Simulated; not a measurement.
# Hf2N: single-point calculation

The run: single-point calculation of Hf2N (P4₂/mnm, 6 atoms in the cell). Method and program: DFT PBEsol, scalar-relativistic, plane waves, PAW, PAW set soft_1, no spin polarisation.

The structure derives from a Materials Project entry. Figures and captions count atoms from 1; the log counts them from 0 in places.

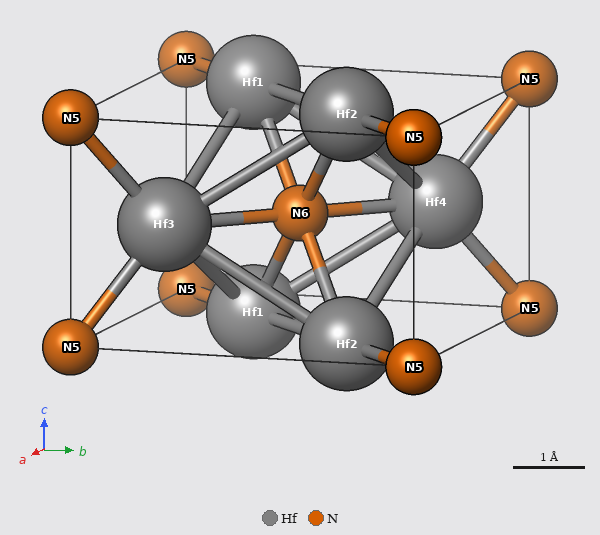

Figure 1. The input geometry (ball-and-stick view of the cell of the calculation, seen slightly off an axis; atoms are numbered from 1 in the order of the input).

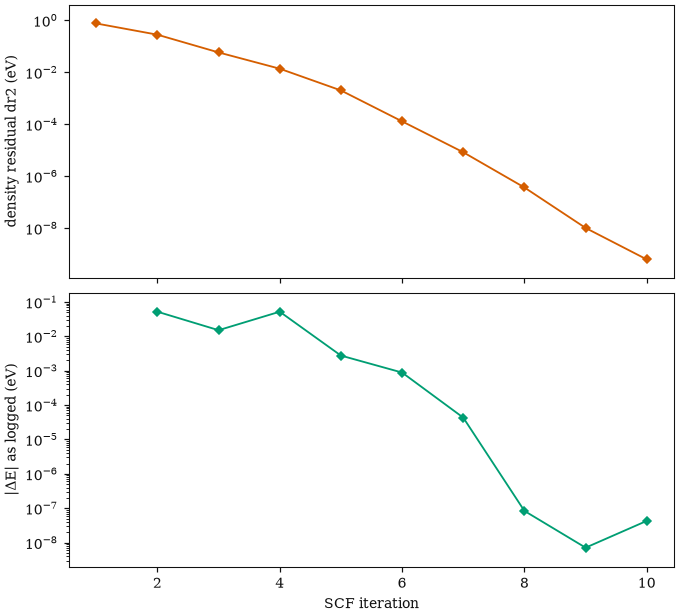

Figure 2. Convergence of the self-consistent field: density residual dr2 and size of the energy change against the SCF iteration. The residual falls at every step.

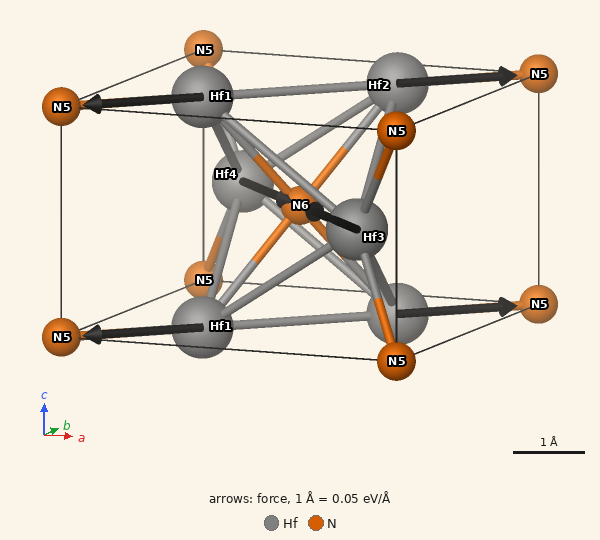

Figure 3. Forces on the atoms as black arrows (ball-and-stick view of the cell of the calculation, seen slightly off an axis; atoms are numbered from 1 in the order of the input). The largest act on all 4 Hf atoms (0.09 eV/Å). The geometry is not a stationary point of this energy.

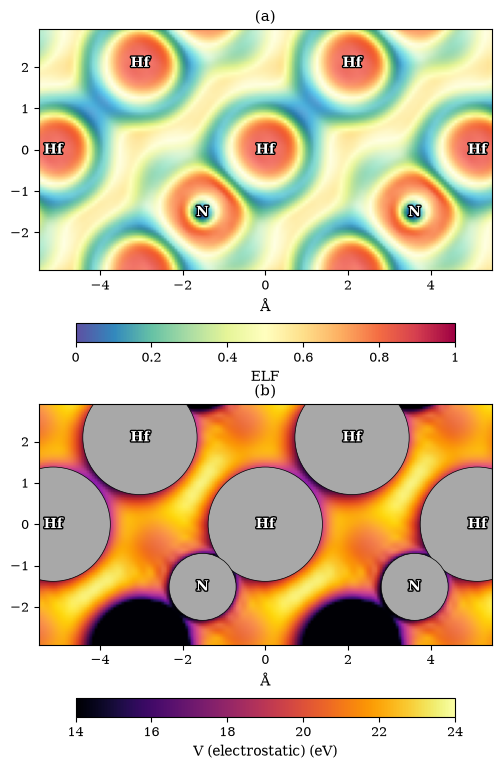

Figure 4. (a) ELF; (b) electrostatic potential energy of an electron on the (001) plane of the conventional cell. Grey discs, where drawn, cover atomic cores. The section cuts through Hf and N sites. Hf–N (2.14 Å): the ELF peaks at about 0.80 in the valence shell of N, 0.6 Å from its nucleus, and drops to about 0.20 between the two atoms (a polar contact without a shared pair, in a metal). Hf–Hf (2.97 Å): the ELF is about 0.10 at the midpoint (no shared electron pair). The strong features right at Hf lie inside the PAW spheres (semicore, d or f shells) and say nothing about bonding. Outside the cores the potential energy rises away from the atoms and is highest about 1.8 Å from the nearest atoms; outside the discs it spans about 9 eV, and its zero is arbitrary. The plotted fields are those of the smooth pseudo-waves, so they aren't physical inside the PAW spheres.

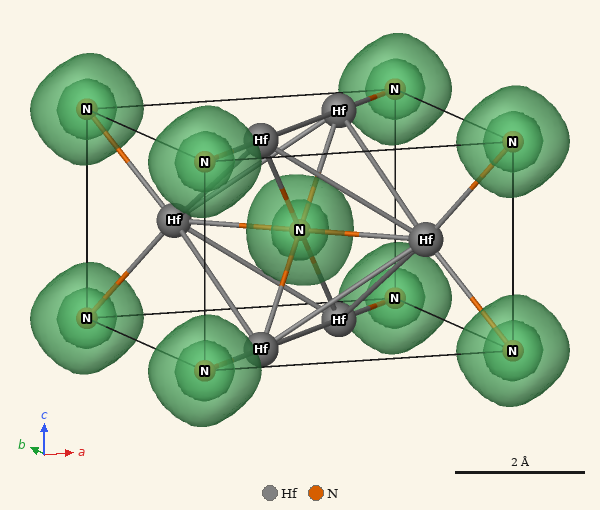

Figure 5. Isosurface of the ELF at 0.7 (green), seen slightly off an axis. Core shells and regions of very low density are left out. Sticks mark near contacts. The outline is the cell set on symmetry axes. Profiles from the grid: Hf–N (2.14 Å): the ELF peaks at about 0.80 in the valence shell of N, 0.6 Å from its nucleus, and drops to about 0.20 between the two atoms; a polar contact without a shared pair, in a metal. Hf–Hf (2.97 Å): the ELF is about 0.10 at the midpoint (no shared electron pair).

The input and output of the run follow.

Input:
```yaml
crystal:
  lattice:
    - [5.1315527496, 0.0, 0.0]
    - [0.0, 5.1315527496, 0.0]
    - [0.0, 0.0, 3.2990752627]
  atoms:
    - { symbol: Hf, position: [0.2954631013, 0.2954631013, 0.0] }
    - { symbol: Hf, position: [0.7045368987, 0.7045368987, 0.0] }
    - { symbol: Hf, position: [0.7954631013, 0.2045368987, 0.5] }
    - { symbol: Hf, position: [0.2045368987, 0.7954631013, 0.5] }
    - { symbol: "N", position: [0.0, 0.0, 0.0] }
    - { symbol: "N", position: [0.5, 0.5, 0.5] }
basis:
  ecutwfc: 520.0
kpoints:
  mp_grid: { grid: [8, 8, 14] }
hamiltonian:
  xc: pbesol
  pseudopotentials: { kind: paw, paw: { folder: soft_1 } }
scf:
  occupations: { method: gaussian, width: 0.15 }
output:
  forces: true
  stress: true
  eigenvalues: true
  write_density: true
  write_potential: true
  elf: true
  volumetric_format: npy
```

Run as:
```bash
dft run input.yaml --threads 4 --pin off --max-ram 8192MiB --backend cpu --events-out ev --progress --plain --runs-dir out
```

The program's output:
```
Warning: [file] the record states the generating functional pbe (its physics header spells it `PBE`), which answers neither for hamiltonian.xc's functional nor for the pbesol family's — results may be inconsistent (PPs are generated against a specific XC)
Warning: [file] the record states the generating functional pbe (its physics header spells it `PBE`), which answers neither for hamiltonian.xc's functional nor for the pbesol family's — results may be inconsistent (PPs are generated against a specific XC)
Engine: dft, aarch64-unknown-linux-gnu
Pseudopotentials: kind: paw
Pseudopotential: Hf, paw, valence charge 26, recommended cutoff 420 eV (normal), [file]
Pseudopotential: N, paw, valence charge 5, recommended cutoff 420 eV (normal), [file]
Functional definition: PBEsol
  exchange = pbesol_x
  correlation = pbesol_c
Crystal: 6 atoms, lattice volume = 86.874 Å³
Basis set: ecut = 520 eV, 2345 PW (Γ), exchange–correlation on 80×80×50 points (8 copies of the dense FFT grid, shifted against one another)
Bands: 69, of which v1, the nominal top of the filled ones, is band 57 counted from 1 (56 counted from 0)
Symmetry: 16 space group operations
Space group: P42/mnm (ITA 136), of the structure as read, at distance tolerance 4.4e-5 Å
k-points: 120 of 896
Non-local potential: Hf, projectors of the file, l = 0: 3, l = 1: 2, l = 2: 2, l = 3: 3
Non-local potential: N, projectors of the file, l = 0: 2, l = 1: 2, l = 2: 1
PAW form: soft (Blöchl's): semilocal exchange-correlation on the pseudo side does not see the compensation charge
PAW frozen core: Hf, regenerated for the run's functional, and the local potential with it (the file was generated under x = pbe(κ = 0.804, μ = 0.2195149727645171), c = pbe(β = 0.06672455060314922))
PAW frozen core: N, regenerated for the run's functional, and the local potential with it (the file was generated under x = pbe(κ = 0.804, μ = 0.2195149727645171), c = pbe(β = 0.06672455060314922))
PAW one-centre angular grid: Hf, 590 points (default); XC on 64 Gauss nodes
PAW one-centre angular grid: N, 110 points (default); XC on 64 Gauss nodes
Initial density: superposition of atomic densities (chi_scale 0.1, normalization cell, long waves kept (reshape's long-wave potential 0.00 eV rms))
Initial wavefunctions: pseudopotential atomic-orbital guess
Functional: x = pbesol(κ = 0.804, μ = 0.12345679012345678), c = pbesol(β = 0.046)
SCF iter   1: F=—  HF=-63160.055895 eV  |F-HF|=—  |Δ(HF+E_count)|=         —  Δρ=4.04e-2  dr2=7.55e-1  ethr=3.10e-3  ⟨swp⟩=5.3  Hψ=25656  notcnv=0  defer=78
preconditioner: auto → Kerker (q_TF=auto, 2.855 Å⁻¹)  [metal: Δε(μ)=0.009 eV  Ē_g=17.586 eV  σ=0.150 eV  W_gap=0.03  n_scr=38 (ndim 8)  ℏωp=41.0 eV  f_vac=0.000  D(μ)=2.42/eV (n_scr^D=10)]
SCF iter   2: F=—  HF=-63160.003813 eV  |F-HF|=—  |Δ(HF+E_count)|=   5.21e-2  Δρ=2.20e-2  dr2=2.79e-1  ethr=6.63e-4  ⟨swp⟩=1.9  Hψ=10556  notcnv=0  defer=263
SCF iter   3: F=—  HF=-63160.018887 eV  |F-HF|=—  |Δ(HF+E_count)|=   1.51e-2  Δρ=7.16e-3  dr2=5.80e-2  ethr=2.44e-4  ⟨swp⟩=2.0  Hψ=12330  notcnv=0  defer=263
SCF iter   4: F=—  HF=-63159.966749 eV  |F-HF|=—  |Δ(HF+E_count)|=   5.21e-2  Δρ=3.57e-3  dr2=1.37e-2  ethr=5.09e-5  ⟨swp⟩=2.0  Hψ=14586  notcnv=0  defer=263
SCF iter   5: F=—  HF=-63159.963992 eV  |F-HF|=—  |Δ(HF+E_count)|=   2.76e-3  Δρ=1.57e-3  dr2=2.00e-3  ethr=1.20e-5  ⟨swp⟩=2.6  Hψ=11924  notcnv=0  defer=270
SCF iter   6: F=—  HF=-63159.963106 eV  |F-HF|=—  |Δ(HF+E_count)|=   8.85e-4  Δρ=2.93e-4  dr2=1.29e-4  ethr=1.75e-6  ⟨swp⟩=2.0  Hψ=13075  notcnv=0  defer=339
SCF iter   7: F=—  HF=-63159.963063 eV  |F-HF|=—  |Δ(HF+E_count)|=   4.32e-5  Δρ=9.06e-5  dr2=8.35e-6  ethr=1.13e-7  ⟨swp⟩=2.0  Hψ=14594  notcnv=0  defer=346
SCF iter   8: F=—  HF=-63159.963063 eV  |F-HF|=—  |Δ(HF+E_count)|=   8.35e-8  Δρ=2.04e-5  dr2=3.68e-7  ethr=7.32e-9  ⟨swp⟩=2.0  Hψ=14493  notcnv=0  defer=572
SCF iter   9: F=—  HF=-63159.963063 eV  |F-HF|=—  |Δ(HF+E_count)|=   7.12e-9  Δρ=4.31e-6  dr2=1.02e-8  ethr=8.77e-11  ⟨swp⟩=14.7  Hψ=65764  notcnv=0
SCF iter  10: F=-63159.963063 eV  HF=-63159.963063 eV  |F-HF|=1.86e-9  |Δ(HF+E_count)|=   4.29e-8  Δρ=1.14e-6  dr2=6.27e-10  ethr=8.92e-12  ⟨swp⟩=8.4  Hψ=53011  notcnv=0
SCF 1 converged in 10 iterations: F = -63159.963063 eV  dr2 = 6.27e-10
  greatest PAW one-centre occupation: 0.998 electrons in one spin orbital (limit 2), on the Hf atom at site 3 (counted from 0), in its partial waves of l = 0
SCF converged after 10 iterations
Free energy (F): -63159.963063 eV
Harris-Foulkes:  -63159.963063 eV  (|F-HF|=1.86e-9)
Internal energy: -63159.932161 eV  (E = F + TS)
E sigma→0 (E₀):  -63159.947612 eV
Entropy (-TS):   -0.030902 eV (-5.150 meV/atom)
Fermi energy:    20.336226 eV
--- Per-component energies (eV) ---
  E_band       = 322.023610
  E_kinetic    = 1907.480443
  E_local      = -24314.693698  (includes V_loc(G=0)·N_el)
  E_nonlocal   = 338.643318
  E_hartree    = 11933.744783
  E_xc         = -1182.159263
  E_vxc        = -1176.663913  (∫ρ·V_xc dr)
  E_paw        = -30557.353751  (= ΣΔE_a)
  E_vpaw       = -300.231417  (= ΣTr[D̂ρ^β])
  E_aug_tail   = 0.000233  (compensation charges beyond the density's cutoff)
  E_ewald      = -21290.654648
  E_core_change = 5.060422  (= ΣΔE_core)
  E_smearing   = -0.030902  (= −TS)
  E_closure    = 0.000000  (closes the sum)
  Σ components = -63159.963063   (vs F -63159.963063, Δ=0.00e0)
--- Forces (eV/Å), atoms counted from 1 ---
  atom   1  Hf    -0.06464090    -0.06464090     0.00000000
  atom   2  Hf     0.06464090     0.06464090     0.00000000
  atom   3  Hf    -0.06464090     0.06464090     0.00000000
  atom   4  Hf     0.06464090    -0.06464090     0.00000000
  atom   5  N      0.00000000     0.00000000     0.00000000
  atom   6  N      0.00000000     0.00000000     0.00000000
  max |Σ_I F_I| component: 2.78e-17 eV/Å
--- Stress (GPa, compression-positive) ---
       14.406270       0.000000       0.000000
        0.000000      14.406270       0.000000
        0.000000       0.000000      -1.502590
  P = ⅓ Tr σ = 9.1033 GPa (91.033 kbar)
--- Band table (eV; the first three rows and the last of 120) ---
  k-point 0: bands = ["-41.2067", "-41.1161", "-41.1161", "-41.0829", "-10.8851", "-10.2270", "-10.1492", "-10.1492", "-10.0190", "-9.7602", "-9.6936", "-9.6936", "-9.5249", "-9.4601", "-9.4601", "-9.4132", "3.8853", "5.9082", "8.8481", "8.8690", "8.8690", "8.8974", "8.9060", "8.9195", "8.9195", "8.9279", "8.9302", "8.9302", "8.9309", "8.9355", "8.9365", "8.9367", "8.9367", "8.9564", "8.9580", "8.9580", "8.9718", "8.9741", "8.9741", "8.9753", "8.9773", "8.9847", "9.0009", "9.0009", "9.0014", "9.0460", "13.4062", "13.4062", "14.2059", "15.4732", "15.7548", "15.7548", "16.6693", "18.1292", "20.4794", "20.8569", "21.4345", "21.6381", "21.6381", "21.7811", "21.7811", "22.1445", "23.0538", "23.7946", "24.1459", "24.1459", "26.8558", "26.8558", "27.1037"]
  k-point 1: bands = ["-41.2045", "-41.1155", "-41.1155", "-41.0838", "-10.8710", "-10.2158", "-10.1393", "-10.1393", "-10.0299", "-9.7730", "-9.7119", "-9.7119", "-9.5510", "-9.4664", "-9.4664", "-9.4222", "3.9306", "5.8989", "8.8509", "8.8715", "8.8715", "8.8993", "8.9060", "8.9153", "8.9153", "8.9270", "8.9309", "8.9309", "8.9320", "8.9323", "8.9377", "8.9401", "8.9401", "8.9570", "8.9570", "8.9599", "8.9733", "8.9746", "8.9746", "8.9756", "8.9756", "8.9830", "8.9993", "8.9993", "9.0011", "9.0434", "13.4979", "13.4979", "14.0861", "15.6469", "15.7549", "15.7549", "16.5814", "18.1986", "20.4018", "20.6650", "20.9501", "20.9501", "21.5998", "22.2676", "22.4590", "22.4590", "23.1385", "23.9395", "24.0770", "24.0770", "26.8991", "26.9355", "26.9355"]
  k-point 2: bands = ["-41.1981", "-41.1137", "-41.1137", "-41.0865", "-10.8300", "-10.1829", "-10.1104", "-10.1104", "-10.0590", "-9.8135", "-9.7625", "-9.7625", "-9.6219", "-9.4855", "-9.4855", "-9.4490", "4.0589", "5.8673", "8.8589", "8.8784", "8.8784", "8.9049", "8.9063", "8.9080", "8.9080", "8.9250", "8.9267", "8.9319", "8.9319", "8.9351", "8.9411", "8.9457", "8.9457", "8.9548", "8.9548", "8.9636", "8.9708", "8.9731", "8.9757", "8.9757", "8.9764", "8.9851", "8.9949", "8.9949", "9.0000", "9.0355", "13.7562", "13.7562", "13.8619", "15.7535", "15.7535", "16.0432", "16.3386", "18.3958", "20.1930", "20.2584", "20.2584", "20.3055", "21.9066", "22.6177", "23.1048", "23.1048", "23.3238", "23.9274", "23.9274", "24.3676", "26.5497", "27.1552", "27.1552"]
  k-point 119: bands = ["-41.1291", "-41.1291", "-41.1054", "-41.1054", "-10.6827", "-10.6827", "-10.3434", "-10.3434", "-9.7847", "-9.7847", "-9.7166", "-9.7166", "-9.7048", "-9.7048", "-9.5319", "-9.5319", "5.0735", "5.0735", "8.9026", "8.9026", "8.9058", "8.9058", "8.9258", "8.9258", "8.9260", "8.9260", "8.9323", "8.9323", "8.9370", "8.9370", "8.9467", "8.9467", "8.9536", "8.9536", "8.9563", "8.9563", "8.9618", "8.9618", "8.9643", "8.9643", "8.9755", "8.9755", "8.9802", "8.9802", "8.9975", "8.9975", "14.5693", "14.5693", "14.7640", "14.7640", "15.3610", "15.3610", "18.4575", "18.4575", "19.5419", "19.5419", "19.7090", "19.7090", "21.7953", "21.7953", "23.4998", "23.4998", "24.4745", "24.4745", "25.8077", "25.8077", "27.0490", "27.0490", "27.7003"]
```

Results in brief:

```tsv
quantity	value
outcome	converged
space group (tolerance 0.01 Å)	P4₂/mnm (136)
electrons treated	114
free energy	−63159.9631 eV
Fermi energy	20.336 eV
gap on the k-point mesh	none (metallic)
pressure	9.10 GPa
largest force (length of the vector)	0.091 eV/Å
hardware	4 threads of Arm Neoverse V2, 24 GiB of memory available, shared host
wall time	22 s (CPU time 85 s)
peak memory	0.95 GiB
```

The program warns: the PAW datasets were made with another functional. Spin–orbit coupling is left out, which matters for Hf.
